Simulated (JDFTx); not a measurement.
**BaHCl: geometry relaxation (part 2 of 3)**

BaHCl (P4/nmm, 6 atoms in the cell); Kohn-Sham DFT of a periodic cell, LDA, PseudoDojo-SR-LDA-0.4.1-standard, no spin polarisation (JDFTx 1.7.0 (patched build)); cutoff 1006.82 eV, 5×5×3 k-mesh, fermi-dirac of 0.05 eV. The structure derives from an entry of the Crystallography Open Database.

Geometry of the input (Å; fractional positions):
```
4.4080  0.0000  0.0000
0.0000  4.4080  0.0000
0.0000  0.0000  7.2020
Ba 0.5000  0.0000  0.7850
Ba 0.0000  0.5000  0.2150
Cl 0.5000  0.0000  0.3500
Cl 0.0000  0.5000  0.6500
H  0.5000  0.5000  0.0000
H  0.0000  0.0000  0.0000
```

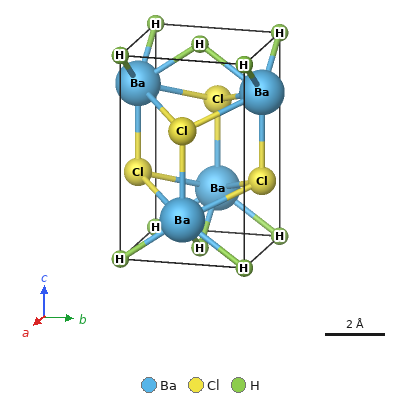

Figure 1. The starting structure (ball-and-stick view of the cell of the calculation, seen slightly off an axis). An atom can appear more than once, as a periodic image.

**Output, continued**
```
# Ionic positions in lattice coordinates:
ion Ba   0.500000000000000   0.000000000000000   0.785921108927028 1
ion Ba   0.000000000000000   0.500000000000000   0.214078891072972 1
ion Cl   0.500000000000000   0.000000000000000   0.349600801384975 1
ion Cl   0.000000000000000   0.500000000000000   0.650399198615025 1
ion H   0.500000000000000   0.500000000000000   0.000000000000000 1
ion H   0.000000000000000   0.000000000000000   0.000000000000000 1

# Forces in Cartesian coordinates:
force Ba  -0.000000000000000  -0.000000000000000   0.003385054208759 1
force Ba   0.000000000000000  -0.000000000000000  -0.003385054208759 1
force Cl   0.000000000000000   0.000000000000000  -0.001784612105994 1
force Cl   0.000000000000000   0.000000000000000   0.001784612105994 1
force H  -0.000000000000000  -0.000000000000000   0.000000000000000 1
force H  -0.000000000000000  -0.000000000000000   0.000000000000000 1

# Energy components:
   Eewald =      -70.4328898322873016
       EH =       11.2261042976048913
     Eloc =      -45.0049802067910107
      Enl =       11.3428113954485532
      Exc =      -22.9629449456877843
 Exc_core =        7.3207033131514532
       KE =       25.1874477605278031
-------------------------------------
     Etot =      -83.3237482180333870
       TS =        0.0000000000000016
-------------------------------------
        F =      -83.3237482180333870

LatticeMinimize: Iter:   1  F: -83.323748218033387  |grad|_K:  1.591e-02  alpha:  3.000e+00  linmin: -2.890e-01

#--- Lowdin population analysis ---
# oxidation-state Ba +1.612 +1.612
# oxidation-state Cl -0.697 -0.697
# oxidation-state H -0.669 -0.669

-------- Electronic minimization -----------
Will mix electronic density at each iteration.
	FillingsUpdate:  mu: +0.245535333  nElectrons: 36.000000
	FillingsUpdate:  mu: +0.265423893  nElectrons: 36.000000
SCF: Cycle:  0   F: -83.119916961838769   dF: +8.996e-02   |Residual|: 1.926e-01   |deigs|: 9.013e-03
	FillingsUpdate:  mu: +0.267106036  nElectrons: 36.000000
SCF: Cycle:  1   F: -83.254940379629758   dF: -1.350e-01   |Residual|: 9.275e-02   |deigs|: 5.723e-03
	FillingsUpdate:  mu: +0.266991813  nElectrons: 36.000000
SCF: Cycle:  2   F: -83.324471823599623   dF: -6.953e-02   |Residual|: 3.945e-02   |deigs|: 8.180e-03
	FillingsUpdate:  mu: +0.267071513  nElectrons: 36.000000
SCF: Cycle:  3   F: -83.325054512338184   dF: -5.827e-04   |Residual|: 1.550e-02   |deigs|: 1.515e-03
	FillingsUpdate:  mu: +0.266788139  nElectrons: 36.000000
SCF: Cycle:  4   F: -83.326978754245602   dF: -1.924e-03   |Residual|: 7.444e-03   |deigs|: 2.875e-03
	FillingsUpdate:  mu: +0.266740657  nElectrons: 36.000000
SCF: Cycle:  5   F: -83.327135437163463   dF: -1.567e-04   |Residual|: 3.655e-03   |deigs|: 4.844e-04
	FillingsUpdate:  mu: +0.266792275  nElectrons: 36.000000
SCF: Cycle:  6   F: -83.327139792886101   dF: -4.356e-06   |Residual|: 9.506e-04   |deigs|: 3.110e-04
	FillingsUpdate:  mu: +0.266807759  nElectrons: 36.000000
SCF: Cycle:  7   F: -83.327141651404787   dF: -1.859e-06   |Residual|: 3.734e-04   |deigs|: 3.671e-05
	FillingsUpdate:  mu: +0.266822378  nElectrons: 36.000000
SCF: Cycle:  8   F: -83.327141917592570   dF: -2.662e-07   |Residual|: 2.128e-04   |deigs|: 2.881e-05
	FillingsUpdate:  mu: +0.266824634  nElectrons: 36.000000
SCF: Cycle:  9   F: -83.327142007338892   dF: -8.975e-08   |Residual|: 7.614e-05   |deigs|: 1.272e-05
	FillingsUpdate:  mu: +0.266826325  nElectrons: 36.000000
SCF: Cycle: 10   F: -83.327142030631023   dF: -2.329e-08   |Residual|: 7.092e-05   |deigs|: 8.820e-06
	FillingsUpdate:  mu: +0.266827153  nElectrons: 36.000000
SCF: Cycle: 11   F: -83.327142048232872   dF: -1.760e-08   |Residual|: 1.926e-05   |deigs|: 1.065e-05
	FillingsUpdate:  mu: +0.266826904  nElectrons: 36.000000
SCF: Cycle: 12   F: -83.327142053040532   dF: -4.808e-09   |Residual|: 1.028e-05   |deigs|: 9.908e-06
	FillingsUpdate:  mu: +0.266827013  nElectrons: 36.000000
SCF: Cycle: 13   F: -83.327142054962152   dF: -1.922e-09   |Residual|: 4.868e-06   |deigs|: 1.009e-05
	FillingsUpdate:  mu: +0.266826824  nElectrons: 36.000000
SCF: Cycle: 14   F: -83.327142055991843   dF: -1.030e-09   |Residual|: 4.739e-06   |deigs|: 1.068e-05
	FillingsUpdate:  mu: +0.266826781  nElectrons: 36.000000
SCF: Cycle: 15   F: -83.327142056355768   dF: -3.639e-10   |Residual|: 8.021e-07   |deigs|: 1.131e-05
	FillingsUpdate:  mu: +0.266826727  nElectrons: 36.000000
SCF: Cycle: 16   F: -83.327142056520145   dF: -1.644e-10   |Residual|: 6.178e-07   |deigs|: 1.090e-05
SCF: Converged (|Delta E|<1.000000e-09 for 2 iters).

Setting wave functions to eigenvectors of Hamiltonian
# Lattice vectors:
R =
[      8.12261            0            0  ]
[            0      8.12261            0  ]
[            0            0      13.3506  ]
unit cell volume = 880.828

# Strain tensor in Cartesian coordinates:
[   -0.0248863            0            0  ]
[            0   -0.0248863            0  ]
[            0            0   -0.0190485  ]

# Stress tensor in Cartesian coordinates [Eh/a0^3]:
[  1.57951e-05            0            0  ]
[            0  1.57951e-05            0  ]
[            0            0   1.7721e-05  ]

# Ionic positions in lattice coordinates:
ion Ba   0.500000000000000   0.000000000000000   0.790726851652563 1
ion Ba   0.000000000000000   0.500000000000000   0.209273148347437 1
ion Cl   0.500000000000000   0.000000000000000   0.346221389967566 1
ion Cl   0.000000000000000   0.500000000000000   0.653778610032434 1
ion H   0.500000000000000   0.500000000000000   0.000000000000000 1
ion H   0.000000000000000   0.000000000000000   0.000000000000000 1

# Forces in Cartesian coordinates:
force Ba   0.000000000000000   0.000000000000000  -0.001074823840500 1
force Ba  -0.000000000000000   0.000000000000000   0.001074823840500 1
force Cl  -0.000000000000000  -0.000000000000000  -0.001008791554704 1
force Cl  -0.000000000000000   0.000000000000000   0.001008791554704 1
force H  -0.000000000000000   0.000000000000000   0.000000000000000 1
force H  -0.000000000000000   0.000000000000000   0.000000000000000 1

# Energy components:
   Eewald =      -71.9880583889817274
       EH =       10.5361246317828030
     Eloc =      -42.8484071525450645
      Enl =       11.3525646171542327
      Exc =      -23.0259301498490245
 Exc_core =        7.3207033560773818
       KE =       25.3258610298412528
-------------------------------------
     Etot =      -83.3271420565201453
       TS =        0.0000000000000017
-------------------------------------
        F =      -83.3271420565201453

LatticeMinimize: Iter:   2  F: -83.327142056520145  |grad|_K:  3.301e-03  alpha:  1.000e+00  linmin: -2.753e-01

#--- Lowdin population analysis ---
# oxidation-state Ba +1.620 +1.620
# oxidation-state Cl -0.691 -0.691
# oxidation-state H -0.676 -0.676

-------- Electronic minimization -----------
Will mix electronic density at each iteration.
	FillingsUpdate:  mu: +0.266826727  nElectrons: 36.000000
	FillingsUpdate:  mu: +0.270262646  nElectrons: 36.000000
SCF: Cycle:  0   F: -83.324637589163757   dF: -1.165e-02   |Residual|: 5.279e-02   |deigs|: 5.564e-04
	FillingsUpdate:  mu: +0.270829925  nElectrons: 36.000000
SCF: Cycle:  1   F: -83.326496442682540   dF: -1.859e-03   |Residual|: 2.640e-02   |deigs|: 8.891e-04
	FillingsUpdate:  mu: +0.271448286  nElectrons: 36.000000
[... 9 further cycles ...]
SCF: Cycle: 11   F: -83.327261881068750   dF: -2.417e-10   |Residual|: 2.562e-05   |deigs|: 5.162e-06
	FillingsUpdate:  mu: +0.271481874  nElectrons: 36.000000
SCF: Cycle: 12   F: -83.327261881198069   dF: -1.293e-10   |Residual|: 2.777e-05   |deigs|: 4.964e-06
SCF: Converged (|Delta E|<1.000000e-09 for 2 iters).

Setting wave functions to eigenvectors of Hamiltonian
# Lattice vectors:
R =
[      8.08009            0            0  ]
[            0      8.08009            0  ]
[            0            0      13.2802  ]
unit cell volume = 867.035

# Strain tensor in Cartesian coordinates:
[   -0.0299905            0            0  ]
[            0   -0.0299905            0  ]
[            0            0   -0.0242199  ]

# Stress tensor in Cartesian coordinates [Eh/a0^3]:
[ -8.35399e-06            0            0  ]
[            0 -8.35399e-06            0  ]
[            0            0 -8.28596e-07  ]

# Ionic positions in lattice coordinates:
ion Ba   0.500000000000000   0.000000000000000   0.789262493010430 1
ion Ba   0.000000000000000   0.500000000000000   0.210737506989571 1
ion Cl   0.500000000000000   0.000000000000000   0.344149963067541 1
ion Cl   0.000000000000000   0.500000000000000   0.655850036932459 1
ion H   0.500000000000000   0.500000000000000   0.000000000000000 1
ion H   0.000000000000000   0.000000000000000   0.000000000000000 1

# Forces in Cartesian coordinates:
force Ba   0.000000000000000   0.000000000000000   0.000392906331440 1
force Ba   0.000000000000000   0.000000000000000  -0.000392906331440 1
force Cl   0.000000000000000  -0.000000000000000  -0.000058241901385 1
force Cl   0.000000000000000   0.000000000000000   0.000058241901385 1
force H  -0.000000000000000  -0.000000000000000  -0.000000000000000 1
force H  -0.000000000000000  -0.000000000000000   0.000000000000000 1

# Energy components:
   Eewald =      -72.3475825739851075
       EH =       10.3998888464806978
     Eloc =      -42.3766942733057945
      Enl =       11.3563030766681674
      Exc =      -23.0426516860048238
 Exc_core =        7.3207033726360180
       KE =       25.3627713563127699
-------------------------------------
     Etot =      -83.3272618811980692
       TS =        0.0000000000000021
-------------------------------------
        F =      -83.3272618811980692

LatticeMinimize: Iter:   3  F: -83.327261881198069  |grad|_K:  1.188e-03  alpha:  1.000e+00  linmin:  1.830e-01

#--- Lowdin population analysis ---
# oxidation-state Ba +1.622 +1.622
# oxidation-state Cl -0.689 -0.689
# oxidation-state H -0.677 -0.677

-------- Electronic minimization -----------
Will mix electronic density at each iteration.
	FillingsUpdate:  mu: +0.271481874  nElectrons: 36.000000
	FillingsUpdate:  mu: +0.270192609  nElectrons: 36.000000
SCF: Cycle:  0   F: -83.327275552213450   dF: -1.812e-05   |Residual|: 1.305e-03   |deigs|: 3.493e-05
	FillingsUpdate:  mu: +0.270160157  nElectrons: 36.000000
SCF: Cycle:  1   F: -83.327279128837176   dF: -3.577e-06   |Residual|: 5.604e-04   |deigs|: 1.426e-04
	FillingsUpdate:  mu: +0.270156550  nElectrons: 36.000000
[... 4 further cycles ...]
SCF: Cycle:  6   F: -83.327280555626672   dF: -9.071e-10   |Residual|: 7.810e-06   |deigs|: 2.220e-06
	FillingsUpdate:  mu: +0.270206629  nElectrons: 36.000000
SCF: Cycle:  7   F: -83.327280556005434   dF: -3.788e-10   |Residual|: 3.653e-06   |deigs|: 1.987e-06
SCF: Converged (|Delta E|<1.000000e-09 for 2 iters).

Setting wave functions to eigenvectors of Hamiltonian
# Lattice vectors:
R =
[      8.09579            0            0  ]
[            0      8.09579            0  ]
[            0            0      13.2843  ]
unit cell volume = 870.678

# Strain tensor in Cartesian coordinates:
[   -0.0281065            0            0  ]
[            0   -0.0281065            0  ]
[            0            0    -0.023916  ]

# Stress tensor in Cartesian coordinates [Eh/a0^3]:
[ -1.20805e-06            0            0  ]
[            0 -1.20805e-06            0  ]
[            0            0  4.18178e-06  ]

# Ionic positions in lattice coordinates:
ion Ba   0.500000000000000   0.000000000000000   0.789671847136405 1
ion Ba   0.000000000000000   0.500000000000000   0.210328152863595 1
ion Cl   0.500000000000000   0.000000000000000   0.344012465138722 1
ion Cl   0.000000000000000   0.500000000000000   0.655987534861277 1
ion H   0.500000000000000   0.500000000000000   0.000000000000000 1
ion H   0.000000000000000   0.000000000000000   0.000000000000000 1

# Forces in Cartesian coordinates:
force Ba   0.000000000000000  -0.000000000000000   0.000088883594924 1
force Ba   0.000000000000000   0.000000000000000  -0.000088883594924 1
force Cl   0.000000000000000   0.000000000000000  -0.000136012696062 1
force Cl   0.000000000000000   0.000000000000000   0.000136012696062 1
force H  -0.000000000000000  -0.000000000000000  -0.000000000000000 1
force H  -0.000000000000000  -0.000000000000000   0.000000000000000 1

# Energy components:
   Eewald =      -72.2556522612765235
       EH =       10.4326134624300000
     Eloc =      -42.4945917225510286
      Enl =       11.3551519622143022
      Exc =      -23.0381538983420349
 Exc_core =        7.3207033671791200
       KE =       25.3526485343407231
-------------------------------------
     Etot =      -83.3272805560054337
       TS =        0.0000000000000019
-------------------------------------
        F =      -83.3272805560054337

LatticeMinimize: Iter:   4  F: -83.327280556005434  |grad|_K:  4.621e-04  alpha:  1.000e+00  linmin: -1.308e-01

#--- Lowdin population analysis ---
# oxidation-state Ba +1.622 +1.622
# oxidation-state Cl -0.690 -0.690
# oxidation-state H -0.677 -0.677

-------- Electronic minimization -----------
Will mix electronic density at each iteration.
	FillingsUpdate:  mu: +0.270206629  nElectrons: 36.000000
	FillingsUpdate:  mu: +0.270396452  nElectrons: 36.000000
SCF: Cycle:  0   F: -83.327284639851655   dF: -3.268e-06   |Residual|: 4.436e-04   |deigs|: 2.260e-06
	FillingsUpdate:  mu: +0.270399594  nElectrons: 36.000000
SCF: Cycle:  1   F: -83.327285047078718   dF: -4.072e-07   |Residual|: 2.440e-04   |deigs|: 6.646e-06
	FillingsUpdate:  mu: +0.270400892  nElectrons: 36.000000
[... 3 further cycles ...]
SCF: Cycle:  5   F: -83.327285178426251   dF: -9.639e-10   |Residual|: 5.443e-06   |deigs|: 8.723e-07
	FillingsUpdate:  mu: +0.270397056  nElectrons: 36.000000
SCF: Cycle:  6   F: -83.327285178788060   dF: -3.618e-10   |Residual|: 2.225e-06   |deigs|: 5.940e-07
SCF: Converged (|Delta E|<1.000000e-09 for 2 iters).

Setting wave functions to eigenvectors of Hamiltonian
# Lattice vectors:
R =
[       8.0989            0            0  ]
[            0       8.0989            0  ]
[            0            0      13.2727  ]
unit cell volume = 870.585

# Strain tensor in Cartesian coordinates:
[   -0.0277327            0            0  ]
[            0   -0.0277327            0  ]
[            0            0   -0.0247697  ]

# Stress tensor in Cartesian coordinates [Eh/a0^3]:
[ -8.65956e-07            0            0  ]
[            0 -8.65956e-07            0  ]
[            0            0  3.66246e-06  ]

# Ionic positions in lattice coordinates:
ion Ba   0.500000000000000   0.000000000000000   0.789780093172230 1
ion Ba   0.000000000000000   0.500000000000000   0.210219906827770 1
ion Cl   0.500000000000000   0.000000000000000   0.343757002456069 1
ion Cl   0.000000000000000   0.500000000000000   0.656242997543931 1
ion H   0.500000000000000   0.500000000000000   0.000000000000000 1
ion H   0.000000000000000   0.000000000000000   0.000000000000000 1

# Forces in Cartesian coordinates:
force Ba   0.000000000000000  -0.000000000000000   0.000034271958404 1
force Ba   0.000000000000000   0.000000000000000  -0.000034271958404 1
force Cl  -0.000000000000000  -0.000000000000000  -0.000082466729473 1
force Cl  -0.000000000000000  -0.000000000000000   0.000082466729473 1
force H  -0.000000000000000  -0.000000000000000   0.000000000000000 1
force H  -0.000000000000000  -0.000000000000000   0.000000000000000 1

# Energy components:
   Eewald =      -72.2619215937170907
       EH =       10.4284327826980867
     Eloc =      -42.4841193023607389
      Enl =       11.3550642305992344
      Exc =      -23.0382551047461028
 Exc_core =        7.3207033669902426
       KE =       25.3528104417483071
-------------------------------------
     Etot =      -83.3272851787880597
       TS =        0.0000000000000019
-------------------------------------
        F =      -83.3272851787880597

LatticeMinimize: Iter:   5  F: -83.327285178788060  |grad|_K:  3.652e-04  alpha:  1.000e+00  linmin: -2.253e-01

#--- Lowdin population analysis ---
# oxidation-state Ba +1.622 +1.622
# oxidation-state Cl -0.690 -0.690
# oxidation-state H -0.677 -0.677

-------- Electronic minimization -----------
Will mix electronic density at each iteration.
	FillingsUpdate:  mu: +0.270397056  nElectrons: 36.000000
	FillingsUpdate:  mu: +0.270962673  nElectrons: 36.000000
SCF: Cycle:  0   F: -83.327288987801211   dF: -1.248e-05   |Residual|: 9.503e-04   |deigs|: 8.545e-06
	FillingsUpdate:  mu: +0.270942352  nElectrons: 36.000000
SCF: Cycle:  1   F: -83.327290656406262   dF: -1.669e-06   |Residual|: 5.105e-04   |deigs|: 3.019e-05
	FillingsUpdate:  mu: +0.270916718  nElectrons: 36.000000
[... 5 further cycles ...]
SCF: Cycle:  7   F: -83.327291667370247   dF: -2.337e-10   |Residual|: 2.585e-06   |deigs|: 3.724e-07
	FillingsUpdate:  mu: +0.270915700  nElectrons: 36.000000
SCF: Cycle:  8   F: -83.327291667451192   dF: -8.095e-11   |Residual|: 1.803e-06   |deigs|: 3.266e-07
SCF: Converged (|Delta E|<1.000000e-09 for 2 iters).

Setting wave functions to eigenvectors of Hamiltonian
# Lattice vectors:
R =
[      8.10536            0            0  ]
[            0      8.10536            0  ]
[            0            0      13.2423  ]
unit cell volume = 869.978

# Strain tensor in Cartesian coordinates:
[    -0.026958            0            0  ]
[            0    -0.026958            0  ]
[            0            0   -0.0270019  ]

# Stress tensor in Cartesian coordinates [Eh/a0^3]:
[ -3.60673e-07            0            0  ]
[            0 -3.60673e-07            0  ]
[            0            0  9.77445e-07  ]

# Ionic positions in lattice coordinates:
ion Ba   0.500000000000000   0.000000000000000   0.789832574754511 1
ion Ba   0.000000000000000   0.500000000000000   0.210167425245489 1
ion Cl   0.500000000000000   0.000000000000000   0.343458153077849 1
ion Cl   0.000000000000000   0.500000000000000   0.656541846922151 1
ion H   0.500000000000000   0.500000000000000   0.000000000000000 1
ion H   0.000000000000000   0.000000000000000   0.000000000000000 1
```

Timing: the LDA cell relaxation behind this (6 atoms in its input) took 9.2 min of wall time on 2 threads of Arm Neoverse V1. The command was `jdftx -c 2 -i BaHCl.in -o BaHCl.out`. The host was shared, so the time is rough.
